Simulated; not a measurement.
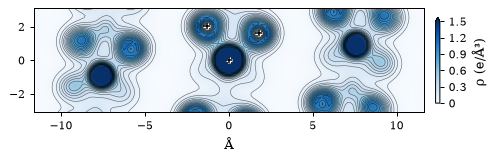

The valence charge density (pseudo) on a plane through atoms (crosses mark nuclei in the plane).

The calculation used DFT PBE, scalar-relativistic, plane waves, PAW.

Candidates:
A. Ni₃Sn (slab), a = 3.73 Å, b = 3.73 Å, c = 26.34 Å, α = 90.00°, β = 90.00°, γ = 90.00°. Relaxed with some atoms or directions held in place (force components of up to 0.6 eV/Å remain); computed without spin polarisation.
B. NaMo₁₃S₂₆ (cell with a defect), a = 9.96 Å, b = 9.96 Å, c = 9.96 Å, α = 70.38°, β = 70.38°, γ = 70.38°. Spin-polarised.
C. MoS₂, a = 3.19 Å, b = 3.19 Å, c = 22.31 Å, α = 90.00°, β = 90.00°, γ = 120.00°. Space group R3m; a cell that goes back to a database of computed crystals (as listed there, or changed since), not necessarily the ambient phase; computed without spin polarisation.

Question: Which system is this?

Answer: Candidate C: MoS₂ on the (111) plane of the conventional cell, which holds Mo and S. Mo–S (2.41 Å): ρ at the midpoint is about 0.6 e/Å³.

Time and hardware: 3 timed runs behind this (inputs of 3 to 40 atoms) needed 48 s to 6.5 min of wall time each, on 1 to 4 threads of AMD EPYC 9R45 (Zen 5) or Intel Xeon Platinum 8488C (Sapphire Rapids). The hosts were shared with other jobs. The program was a development build.
